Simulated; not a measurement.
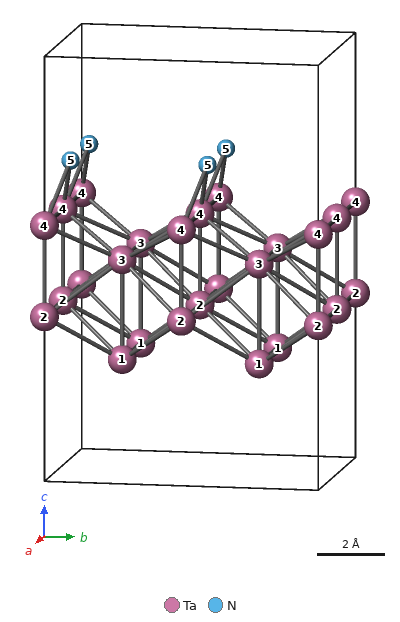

Fig. 1: The starting structure (ball-and-stick view of the 2 × 2 repeat of the cell, with the vacuum cut short, seen slightly off an axis; atoms are numbered from 1 in the order of the input). An atom can appear more than once, as a periodic image.

# Geometry relaxation of Ta$_{4}$N (part 1 of 2)

Ta$_{4}$N (slab, 5 atoms in the cell), computed with DFT PBEsol, scalar-relativistic, plane waves, PAW, PAW set soft_1, no spin polarisation.

The structure derives from an entry of the Crystallography Open Database. The input holds or restrains some coordinates. Figures and captions count atoms from 1; the log counts them from 0 in places.

Input
```yaml
crystal:
  lattice:
    - [2.9524503659, 0.0, 0.0]
    - [0.0, 4.1753953497, 0.0]
    - [0.0, 0.0, 19.7503089619]
  atoms:
    - { symbol: Ta, position: [0.5, 0.5, 0.2025284773] }
    - { symbol: Ta, position: [0.0, 0.0, 0.2772728869] }
    - { symbol: Ta, position: [0.5, 0.5, 0.356012854] }
    - { symbol: Ta, position: [0.0, 0.0, 0.4177306278] }
    - { symbol: "N", position: [0.3333333333, 0.1, 0.5017799459] }
basis:
  ecutwfc: 420
kpoints:
  mp_grid: { grid: [9, 7, 1] }
hamiltonian:
  xc: pbesol
  pseudopotentials: { kind: paw, paw: { folder: soft_1 } }
scf:
  occupations: { method: gaussian, width: 0.1 }
output:
  forces: true
  eigenvalues: true
  write_density: true
  write_potential: true
  elf: true
  volumetric_format: npy
relax:
  adjacent_minimum: "off"
  f_tol: 0.025
  max_steps: 16
  constraints: [{ sites: [0, 1, 2, 3] }, { sites: [4], fix: xy }]
efield:
  axis: 3
  dipole_correction: true
  ramp_width: 0.04
```

Command:
```bash
dft run input.yaml --threads 2 --pin off --max-ram 6144MiB --backend cpu --events-out ev --progress --plain --runs-dir out
```

Output
```
Warning: [file] the record states the generating functional pbe (its physics header spells it `PBE`), which answers neither for hamiltonian.xc's functional nor for the pbesol family's — results may be inconsistent (PPs are generated against a specific XC)
Warning: [file] the record states the generating functional pbe (its physics header spells it `PBE`), which answers neither for hamiltonian.xc's functional nor for the pbesol family's — results may be inconsistent (PPs are generated against a specific XC)
Engine: dft, aarch64-unknown-linux-gnu
Pseudopotentials: kind: paw
Pseudopotential: Ta, paw, valence charge 13, recommended cutoff 420 eV (normal), [file]
Pseudopotential: N, paw, valence charge 5, recommended cutoff 420 eV (normal), [file]
Functional definition: PBEsol
  exchange = pbesol_x
  correlation = pbesol_c
Crystal: 5 atoms, lattice volume = 243.475 Å³
Basis set: ecut = 420 eV, 4727 PW (Γ), exchange–correlation on 40×60×270 points (8 copies of the dense FFT grid, shifted against one another)
Bands: 35, of which v1, the nominal top of the filled ones, is band 29 counted from 1 (28 counted from 0)
Symmetry: 1 space group operations
Space group: P1 (ITA 1), of the structure as read, at distance tolerance 6.2e-5 Å
k-points: 32 of 63 (time reversal used)
Non-local potential: Ta, projectors of the file, l = 0: 3, l = 1: 2, l = 2: 2, l = 3: 1
Non-local potential: N, projectors of the file, l = 0: 2, l = 1: 2, l = 2: 1
PAW form: soft (Blöchl's): semilocal exchange-correlation on the pseudo side does not see the compensation charge
PAW frozen core: Ta, regenerated for the run's functional, and the local potential with it (the file was generated under x = pbe(κ = 0.804, μ = 0.2195149727645171), c = pbe(β = 0.06672455060314922))
PAW frozen core: N, regenerated for the run's functional, and the local potential with it (the file was generated under x = pbe(κ = 0.804, μ = 0.2195149727645171), c = pbe(β = 0.06672455060314922))
PAW one-centre angular grid: Ta, 590 points (default); XC on 64 Gauss nodes
PAW one-centre angular grid: N, 110 points (default); XC on 64 Gauss nodes
Initial density: superposition of atomic densities (neutral atoms: chi_scale 0, normalization atom)
Initial wavefunctions: pseudopotential atomic-orbital guess
Functional: x = pbesol(κ = 0.804, μ = 0.12345679012345678), c = pbesol(β = 0.046)
SCF iter   1: F=—  HF=-39605.767845 eV  |F-HF|=—  |Δ(HF+E_count)|=         —  Δρ=6.01e-2  dr2=6.15e1  ethr=3.10e-3  p=0.000 e·Å  D=1.48e-7 V/Å  ΔV_dip=-0.00 eV  dr2_dipole=2.83e1  V_vac-E_F(+/−)=7.59/7.59 eV  ⟨swp⟩=8.8  Hψ=5739  notcnv=0
efield: sawtooth ramp at fractional position 0.8322 (placed from the atoms, in the widest stretch of the axis that holds none; the zero of the levels goes with the place), width 0.0400; the density the first Hamiltonian is built on has a dipole p = 0.000 e·Å; the dipole correction subtracts the counter field D = 1.48e-7 V/Å, which shifts the + side's vacuum level by -0.00 eV against the − side's; the planar-averaged density in the ramp window peaks in size at 9.2e-7 e/Å³
preconditioner: auto → LDOS  [metal: Δε(μ)=0.009 eV  Ē_g=4.937 eV  σ=0.100 eV  W_gap=0.05  n_scr=32 (ndim 8)  ℏωp=11.9 eV  f_vac=0.545  D(μ)=5.59/eV (n_scr^D=30)  β→1.0]
SCF iter   2: F=—  HF=-39604.201905 eV  |F-HF|=—  |Δ(HF+E_count)|=    1.57e0  Δρ=6.39e-2  dr2=7.39e1  ethr=3.10e-3  p=-0.487 e·Å  D=-3.62e-1 V/Å  ΔV_dip=7.15 eV  dr2_dipole=4.11e1  V_vac-E_F(+/−)=8.49/1.34 eV  ⟨swp⟩=5.3  Hψ=3141  notcnv=0  defer=42
SCF iter   3: F=—  HF=-39601.856070 eV  |F-HF|=—  |Δ(HF+E_count)|=    2.35e0  Δρ=1.20e-2  dr2=2.26e0  ethr=3.10e-3  p=-0.193 e·Å  D=-1.43e-1 V/Å  ΔV_dip=2.83 eV  dr2_dipole=1.06e0  V_vac-E_F(+/−)=7.63/4.80 eV  ⟨swp⟩=4.5  Hψ=3070  notcnv=0  defer=30
SCF iter   4: F=—  HF=-39601.733379 eV  |F-HF|=—  |Δ(HF+E_count)|=   1.23e-1  Δρ=3.99e-3  dr2=1.48e-1  ethr=3.10e-3  p=-0.236 e·Å  D=-1.76e-1 V/Å  ΔV_dip=3.47 eV  dr2_dipole=5.54e-2  V_vac-E_F(+/−)=7.70/4.23 eV  ⟨swp⟩=2.1  Hψ=1291  notcnv=0  defer=29
SCF iter   5: F=—  HF=-39601.723472 eV  |F-HF|=—  |Δ(HF+E_count)|=   9.91e-3  Δρ=2.32e-3  dr2=1.13e-1  ethr=2.60e-4  p=-0.264 e·Å  D=-1.96e-1 V/Å  ΔV_dip=3.87 eV  dr2_dipole=5.31e-2  V_vac-E_F(+/−)=7.69/3.82 eV  ⟨swp⟩=2.8  Hψ=1810  notcnv=0  defer=31
SCF iter   6: F=—  HF=-39601.721654 eV  |F-HF|=—  |Δ(HF+E_count)|=   1.82e-3  Δρ=1.15e-3  dr2=2.51e-2  ethr=1.99e-4  p=-0.263 e·Å  D=-1.95e-1 V/Å  ΔV_dip=3.86 eV  dr2_dipole=1.24e-2  V_vac-E_F(+/−)=7.69/3.84 eV  ⟨swp⟩=1.4  Hψ=1217  notcnv=0  defer=29
SCF iter   7: F=—  HF=-39601.721016 eV  |F-HF|=—  |Δ(HF+E_count)|=   6.37e-4  Δρ=3.09e-4  dr2=6.04e-4  ethr=4.41e-5  p=-0.261 e·Å  D=-1.94e-1 V/Å  ΔV_dip=3.83 eV  dr2_dipole=1.74e-4  V_vac-E_F(+/−)=7.68/3.85 eV  ⟨swp⟩=1.7  Hψ=1178  notcnv=0  defer=28
SCF iter   8: F=—  HF=-39601.721030 eV  |F-HF|=—  |Δ(HF+E_count)|=   1.35e-5  Δρ=1.53e-4  dr2=1.09e-4  ethr=1.06e-6  p=-0.262 e·Å  D=-1.95e-1 V/Å  ΔV_dip=3.84 eV  dr2_dipole=2.58e-5  V_vac-E_F(+/−)=7.68/3.84 eV  ⟨swp⟩=2.1  Hψ=1525  notcnv=0  defer=28
SCF iter   9: F=-39601.721025 eV  HF=-39601.721025 eV  |F-HF|=8.83e-9  |Δ(HF+E_count)|=   4.61e-6  Δρ=4.14e-5  dr2=3.46e-6  ethr=2.74e-8  p=-0.262 e·Å  D=-1.95e-1 V/Å  ΔV_dip=3.85 eV  dr2_dipole=5.99e-8  V_vac-E_F(+/−)=7.68/3.83 eV  ⟨swp⟩=23.0  Hψ=12870  notcnv=0
SCF 1 converged in 9 iterations: F = -39601.721025 eV  dr2 = 3.46e-6
  greatest PAW one-centre occupation: 0.999 electrons in one spin orbital (limit 2), on the Ta atom at site 1 (counted from 0), in its partial waves of l = 0
relax step   1: F+E_penalty+E_count = -39601.72102519 eV  Δ(F+E_penalty+E_count) = +0.000e0 eV  max|allowed force component| = 4.212e0 eV/Å  Δτ_max = 0.0000 Å  (9 SCF iters, dr2 threshold 1.56e-5 eV, accepted)
Initial density: handed on by an earlier stage of this run
Initial wavefunctions: those handed on with the density
iter 1 solved again at ethr=2.20e-3 eV; its pass at ethr=3.10e-3 eV (dr2=1.25e0 eV) is discarded
SCF iter   1: F=—  HF=-39602.453686 eV  |F-HF|=—  |Δ(HF+E_count)|=         —  Δρ=1.72e-2  dr2=1.36e0  ethr=2.20e-3  p=-0.262 e·Å  D=-1.95e-1 V/Å  ΔV_dip=3.85 eV  dr2_dipole=3.29e-1  V_vac-E_F(+/−)=7.73/3.88 eV  ⟨swp⟩=1.0  Hψ=3853  notcnv=0  defer=26
efield: sawtooth ramp at fractional position 0.8322 (handed on by an earlier solve), width 0.0400; the density the first Hamiltonian is built on has a dipole p = -0.262 e·Å; the dipole correction subtracts the counter field D = -1.95e-1 V/Å, which shifts the + side's vacuum level by +3.85 eV against the − side's; the planar-averaged density in the ramp window peaks in size at 3.6e-6 e/Å³
preconditioner: auto → LDOS  [metal: Δε(μ)=0.016 eV  Ē_g=4.434 eV  σ=0.100 eV  W_gap=0.09  n_scr=32 (ndim 8)  ℏωp=11.9 eV  f_vac=0.561  D(μ)=6.46/eV (n_scr^D=40)  β→1.0]
SCF iter   2: F=—  HF=-39602.354676 eV  |F-HF|=—  |Δ(HF+E_count)|=   9.90e-2  Δρ=4.41e-3  dr2=7.29e-2  ethr=2.20e-3  p=-0.237 e·Å  D=-1.76e-1 V/Å  ΔV_dip=3.48 eV  dr2_dipole=1.50e-2  V_vac-E_F(+/−)=7.29/3.81 eV  ⟨swp⟩=2.0  Hψ=1659  notcnv=0  defer=26
SCF iter   3: F=—  HF=-39602.352821 eV  |F-HF|=—  |Δ(HF+E_count)|=   1.85e-3  Δρ=1.90e-3  dr2=2.16e-2  ethr=1.28e-4  p=-0.242 e·Å  D=-1.80e-1 V/Å  ΔV_dip=3.55 eV  dr2_dipole=3.17e-3  V_vac-E_F(+/−)=7.39/3.84 eV  ⟨swp⟩=3.1  Hψ=2141  notcnv=0  defer=29
SCF iter   4: F=—  HF=-39602.350630 eV  |F-HF|=—  |Δ(HF+E_count)|=   2.19e-3  Δρ=6.18e-4  dr2=2.35e-3  ethr=3.78e-5  p=-0.240 e·Å  D=-1.79e-1 V/Å  ΔV_dip=3.53 eV  dr2_dipole=4.11e-4  V_vac-E_F(+/−)=7.36/3.83 eV  ⟨swp⟩=2.0  Hψ=1458  notcnv=0  defer=29
SCF iter   5: F=—  HF=-39602.350466 eV  |F-HF|=—  |Δ(HF+E_count)|=   1.64e-4  Δρ=1.50e-4  dr2=1.49e-4  ethr=4.13e-6  p=-0.239 e·Å  D=-1.78e-1 V/Å  ΔV_dip=3.51 eV  dr2_dipole=1.14e-5  V_vac-E_F(+/−)=7.34/3.83 eV  ⟨swp⟩=2.0  Hψ=1512  notcnv=0  defer=29
SCF iter   6: F=-39602.350454 eV  HF=-39602.350456 eV  |F-HF|=1.78e-6  |Δ(HF+E_count)|=   9.66e-6  Δρ=3.82e-5  dr2=5.57e-6  ethr=1.75e-7  p=-0.239 e·Å  D=-1.78e-1 V/Å  ΔV_dip=3.51 eV  dr2_dipole=4.30e-9  V_vac-E_F(+/−)=7.34/3.83 eV  ⟨swp⟩=21.6  Hψ=12859  notcnv=0
SCF 2 converged in 6 iterations: F = -39602.350454 eV  dr2 = 5.57e-6
relax step   2: F+E_penalty+E_count = -39602.35045413 eV  Δ(F+E_penalty+E_count) = -6.294e-1 eV  max|allowed force component| = 1.846e0 eV/Å  Δτ_max = 0.1950 Å  (6 SCF iters, dr2 threshold 1.00e-4 eV, accepted)
iter 1 solved again at ethr=3.36e-4 eV; its pass at ethr=3.10e-3 eV (dr2=1.92e-1 eV) is discarded
SCF iter   1: F=—  HF=-39602.447103 eV  |F-HF|=—  |Δ(HF+E_count)|=         —  Δρ=9.08e-3  dr2=2.06e-1  ethr=3.36e-4  p=-0.239 e·Å  D=-1.78e-1 V/Å  ΔV_dip=3.51 eV  dr2_dipole=1.76e-2  V_vac-E_F(+/−)=7.35/3.84 eV  ⟨swp⟩=1.9  Hψ=3973  notcnv=0  defer=30
efield: sawtooth ramp at fractional position 0.8322 (handed on by an earlier solve), width 0.0400; the density the first Hamiltonian is built on has a dipole p = -0.239 e·Å; the dipole correction subtracts the counter field D = -1.78e-1 V/Å, which shifts the + side's vacuum level by +3.51 eV against the − side's; the planar-averaged density in the ramp window peaks in size at 4.0e-6 e/Å³
preconditioner: auto → LDOS  [metal: Δε(μ)=0.016 eV  Ē_g=4.532 eV  σ=0.100 eV  W_gap=0.09  n_scr=32 (ndim 8)  ℏωp=11.9 eV  f_vac=0.566  D(μ)=5.63/eV (n_scr^D=30)  β→1.0]
SCF iter   2: F=—  HF=-39602.414844 eV  |F-HF|=—  |Δ(HF+E_count)|=   3.23e-2  Δρ=3.15e-3  dr2=2.71e-2  ethr=3.36e-4  p=-0.211 e·Å  D=-1.57e-1 V/Å  ΔV_dip=3.10 eV  dr2_dipole=2.60e-3  V_vac-E_F(+/−)=6.92/3.82 eV  ⟨swp⟩=2.7  Hψ=1743  notcnv=0  defer=30
SCF iter   3: F=—  HF=-39602.412277 eV  |F-HF|=—  |Δ(HF+E_count)|=   2.57e-3  Δρ=8.12e-4  dr2=3.44e-3  ethr=4.76e-5  p=-0.217 e·Å  D=-1.61e-1 V/Å  ΔV_dip=3.18 eV  dr2_dipole=4.15e-4  V_vac-E_F(+/−)=7.01/3.83 eV  ⟨swp⟩=3.0  Hψ=1901  notcnv=0  defer=30
SCF iter   4: F=—  HF=-39602.411862 eV  |F-HF|=—  |Δ(HF+E_count)|=   4.15e-4  Δρ=2.08e-4  dr2=2.04e-4  ethr=6.03e-6  p=-0.216 e·Å  D=-1.60e-1 V/Å  ΔV_dip=3.17 eV  dr2_dipole=2.01e-5  V_vac-E_F(+/−)=6.99/3.83 eV  ⟨swp⟩=2.7  Hψ=1742  notcnv=0  defer=30
SCF iter   5: F=-39602.411858 eV  HF=-39602.411866 eV  |F-HF|=8.24e-6  |Δ(HF+E_count)|=   3.99e-6  Δρ=6.32e-5  dr2=1.79e-5  ethr=1.75e-7  p=-0.215 e·Å  D=-1.60e-1 V/Å  ΔV_dip=3.16 eV  dr2_dipole=1.25e-6  V_vac-E_F(+/−)=6.99/3.82 eV  ⟨swp⟩=21.0  Hψ=12950  notcnv=0
SCF 3 converged in 5 iterations: F = -39602.411858 eV  dr2 = 1.79e-5
relax step   3: F+E_penalty+E_count = -39602.41185768 eV  Δ(F+E_penalty+E_count) = -6.140e-2 eV  max|allowed force component| = 1.038e0 eV/Å  Δτ_max = 0.1209 Å  (5 SCF iters, dr2 threshold 1.00e-4 eV, accepted)
SCF iter   1: F=—  HF=-39602.434573 eV  |F-HF|=—  |Δ(HF+E_count)|=         —  Δρ=2.70e-3  dr2=1.44e-2  ethr=3.70e-4  p=-0.215 e·Å  D=-1.60e-1 V/Å  ΔV_dip=3.16 eV  dr2_dipole=3.36e-4  V_vac-E_F(+/−)=6.98/3.82 eV  ⟨swp⟩=2.1  Hψ=2208  notcnv=0  defer=26
efield: sawtooth ramp at fractional position 0.8322 (handed on by an earlier solve), width 0.0400; the density the first Hamiltonian is built on has a dipole p = -0.215 e·Å; the dipole correction subtracts the counter field D = -1.60e-1 V/Å, which shifts the + side's vacuum level by +3.16 eV against the − side's; the planar-averaged density in the ramp window peaks in size at 4.1e-6 e/Å³
preconditioner: auto → LDOS  [metal: Δε(μ)=0.025 eV  Ē_g=4.436 eV  σ=0.100 eV  W_gap=0.14  n_scr=32 (ndim 8)  ℏωp=11.9 eV  f_vac=0.566  D(μ)=5.79/eV (n_scr^D=30)  β→1.0]
SCF iter   2: F=—  HF=-39602.431482 eV  |F-HF|=—  |Δ(HF+E_count)|=   3.09e-3  Δρ=1.04e-3  dr2=3.12e-3  ethr=2.52e-5  p=-0.224 e·Å  D=-1.67e-1 V/Å  ΔV_dip=3.29 eV  dr2_dipole=3.73e-4  V_vac-E_F(+/−)=7.12/3.83 eV  ⟨swp⟩=3.2  Hψ=2169  notcnv=0  defer=27
SCF iter   3: F=—  HF=-39602.431130 eV  |F-HF|=—  |Δ(HF+E_count)|=   3.52e-4  Δρ=1.93e-4  dr2=1.27e-4  ethr=5.48e-6  p=-0.223 e·Å  D=-1.66e-1 V/Å  ΔV_dip=3.27 eV  dr2_dipole=2.34e-6  V_vac-E_F(+/−)=7.10/3.83 eV  ⟨swp⟩=2.5  Hψ=1587  notcnv=0  defer=27
SCF iter   4: F=-39602.431118 eV  HF=-39602.431119 eV  |F-HF|=6.77e-7  |Δ(HF+E_count)|=   1.09e-5  Δρ=5.16e-5  dr2=8.95e-6  ethr=1.75e-7  p=-0.223 e·Å  D=-1.66e-1 V/Å  ΔV_dip=3.28 eV  dr2_dipole=2.99e-7  V_vac-E_F(+/−)=7.11/3.83 eV  ⟨swp⟩=19.1  Hψ=12903  notcnv=0
SCF 4 converged in 4 iterations: F = -39602.431118 eV  dr2 = 8.95e-6
relax step   4: F+E_penalty+E_count = -39602.43111804 eV  Δ(F+E_penalty+E_count) = -1.926e-2 eV  max|allowed force component| = 2.070e-2 eV/Å  Δτ_max = 0.0387 Å  (4 SCF iters, dr2 threshold 1.00e-4 eV, accepted)
iter 1 solved again at ethr=1.57e-8 eV; its pass at ethr=3.10e-3 eV (dr2=8.94e-6 eV) is discarded
SCF iter   1: F=—  HF=-39602.431098 eV  |F-HF|=—  |Δ(HF+E_count)|=         —  Δρ=5.16e-5  dr2=8.94e-6  ethr=1.57e-8  p=-0.223 e·Å  D=-1.66e-1 V/Å  ΔV_dip=3.28 eV  dr2_dipole=2.97e-7  V_vac-E_F(+/−)=7.11/3.83 eV  ⟨swp⟩=1.0  Hψ=3008  notcnv=0
efield: sawtooth ramp at fractional position 0.8322 (handed on by an earlier solve), width 0.0400; the density the first Hamiltonian is built on has a dipole p = -0.223 e·Å; the dipole correction subtracts the counter field D = -1.66e-1 V/Å, which shifts the + side's vacuum level by +3.28 eV against the − side's; the planar-averaged density in the ramp window peaks in size at 3.9e-6 e/Å³
preconditioner: auto → LDOS  [metal: Δε(μ)=0.023 eV  Ē_g=4.445 eV  σ=0.100 eV  W_gap=0.13  n_scr=32 (ndim 8)  ℏωp=11.9 eV  f_vac=0.566  D(μ)=5.81/eV (n_scr^D=30)  β→1.0]
SCF iter   2: F=—  HF=-39602.431123 eV  |F-HF|=—  |Δ(HF+E_count)|=   2.56e-5  Δρ=3.55e-5  dr2=6.17e-6  ethr=1.57e-8  p=-0.224 e·Å  D=-1.66e-1 V/Å  ΔV_dip=3.28 eV  dr2_dipole=2.30e-7  V_vac-E_F(+/−)=7.11/3.83 eV  ⟨swp⟩=2.0  Hψ=1810  notcnv=0
SCF iter   3: F=—  HF=-39602.431122 eV  |F-HF|=—  |Δ(HF+E_count)|=   1.16e-6  Δρ=9.26e-6  dr2=2.42e-7  ethr=1.08e-8  p=-0.224 e·Å  D=-1.66e-1 V/Å  ΔV_dip=3.28 eV  dr2_dipole=9.07e-11  V_vac-E_F(+/−)=7.11/3.83 eV  ⟨swp⟩=2.0  Hψ=1709  notcnv=0
SCF iter   4: F=-39602.431123 eV  HF=-39602.431123 eV  |F-HF|=1.90e-8  |Δ(HF+E_count)|=   5.16e-7  Δρ=2.68e-6  dr2=3.46e-8  ethr=1.75e-10  p=-0.224 e·Å  D=-1.66e-1 V/Å  ΔV_dip=3.28 eV  dr2_dipole=4.13e-10  V_vac-E_F(+/−)=7.11/3.83 eV  ⟨swp⟩=13.5  Hψ=9426  notcnv=0
SCF 5 converged in 4 iterations: F = -39602.431123 eV  dr2 = 3.46e-8
relax step   5: F+E_penalty+E_count = -39602.43112286 eV  Δ(F+E_penalty+E_count) = -4.829e-6 eV  max|allowed force component| = 2.195e-2 eV/Å  Δτ_max = 0.0000 Å  (4 SCF iters, accepted)
```

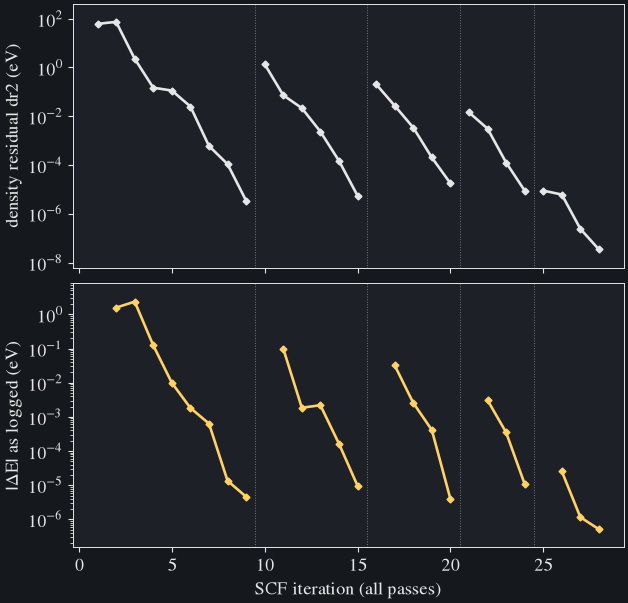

Fig. 2: Convergence of the self-consistent field: density residual dr2 and size of the energy change against the SCF iteration. The dotted lines part the SCF passes of the relaxation: geometry steps, rejected trials and re-solves on a re-selected basis. The 5 passes take 4 to 9 iterations each, 28 in all.

Run time: the PBEsol relaxation behind this (5 atoms in its input) took 59 s of wall time on 2 threads of Arm Neoverse V2, with a peak memory of 0.55 GiB. The host was shared with other jobs. The program was a development build.
